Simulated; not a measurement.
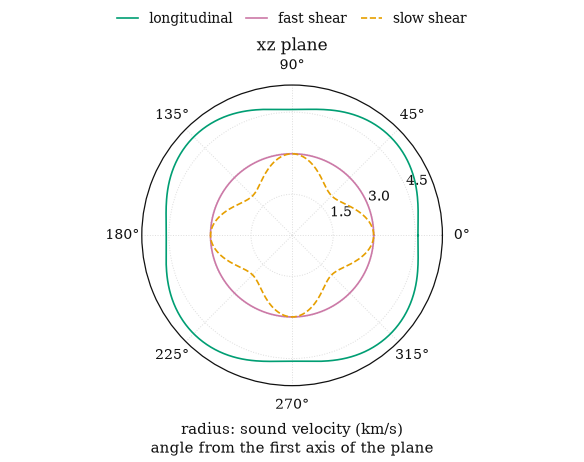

The picture above shows the sound velocities against the direction of travel in the xz plane, from the elastic constants and the density for InP, space group F-43m (No. 216).

Structure:
```yaml
crystal:
  lattice:
    - [0.00000, 2.93050, 2.93050]
    - [2.93050, 0.00000, 2.93050]
    - [2.93050, 2.93050, 0.00000]
  atoms:
    - { symbol: In, position: [0.00000, 0.00000, 0.00000] }
    - { symbol: P, position: [0.75000, 0.75000, 0.75000] }
```

Computed with an electronic-structure code: plane-wave DFT, no spin polarisation; elastic constants in Voigt order on the axes of the given cell. Level: PBE.

- k mesh: 6×6×6
- occupations: fixed
- potentials: built-in PAW
- wave cutoff: 420 eV
- density cutoff: 1680 eV
- program settings: xc grid level 2, xc grid task forces

Question: How fast does sound travel along the Cartesian axes?

Answer: Along x the longitudinal wave runs at 4.60 km/s and the transverse ones at 2.98 and 2.98 km/s, the same along y and z; along x + y they run at 5.08, 2.98 and 2.04 km/s (density 4.81 g/cm³).

Note: cell stressed by over 3 GPa.

Timing: the PBE elastic-constant run behind this (2 atoms in its input) needed 19 s of wall time on 2 threads of Intel Xeon at 2.7 GHz, with a peak memory of 0.39 GiB. Launch command: `dft run input.yaml --threads 2 --pin off --max-ram 5632MiB --backend cpu --events-out ev --progress --plain --runs-dir out`. The host was shared, and the program was a development build.
